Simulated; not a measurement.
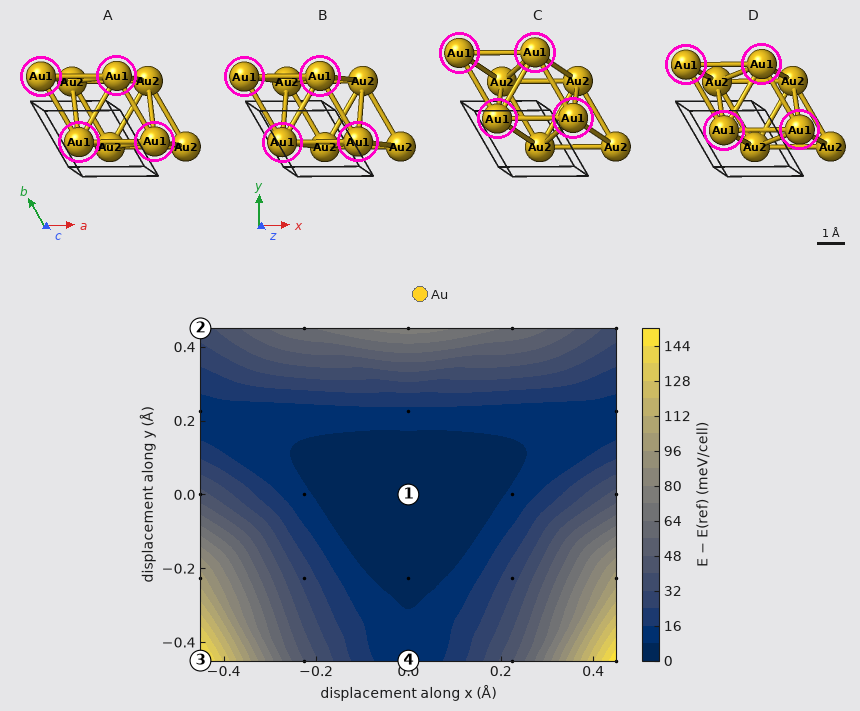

Energy scan for a crystal of Au (P6_3/mmc), in which Au1 (one in each cell of 2 atoms) is moved over the plane of the Cartesian directions x and y, all else fixed. The map is interpolated between the computed points (dots). The frames are shuffled; each belongs to one numbered point. Style: ball-and-stick. Shown: the cell of the calculation, repeated 2 × 2 × 1 with one cell outlined, nearly along the normal of the scanned plane. The ringed atoms are those of the scanned coordinates.

All numbers below come from an electronic-structure code, DFT PBEsol, scalar-relativistic, plane waves, PAW. (plane-wave cutoff 420 eV; k-point mesh 18 × 18 × 10; occupations gaussian; smearing width 0.15 eV; no spin polarisation). Energies (free energies at the smearing named) are counted from the cell as listed in its source, which wasn't relaxed.

> Which frame belongs to which numbered point?

Point 1 is frame D, at (0.000, 0.000) and 0.0 meV/cell; 2 is frame C, at (−0.450, 0.450) and 36.0 meV/cell; 3 is frame B, at (−0.450, −0.450) and 151.1 meV/cell; 4 is frame A, at (0.000, −0.450) and 10.9 meV/cell. In pairs of (displacement along x (Å); displacement along y (Å)): the lowest computed point lies at (0.000, 0.000) (0.0 meV/cell), the highest at (−0.450, −0.450), (0.450, −0.450) (151.1 meV/cell).

Timing: 14 of the runs behind this (PBEsol single point; inputs of 2 atoms) needed 7.1 to 46 s of wall time each (median 32 s), on one thread of Arm Neoverse V2. Launch command: `dft run input.yaml --threads 1 --pin off --max-ram 2560MiB --backend cpu --events-out ev --progress --plain --runs-dir out`. The hosts were shared with other jobs. The program was a development build.
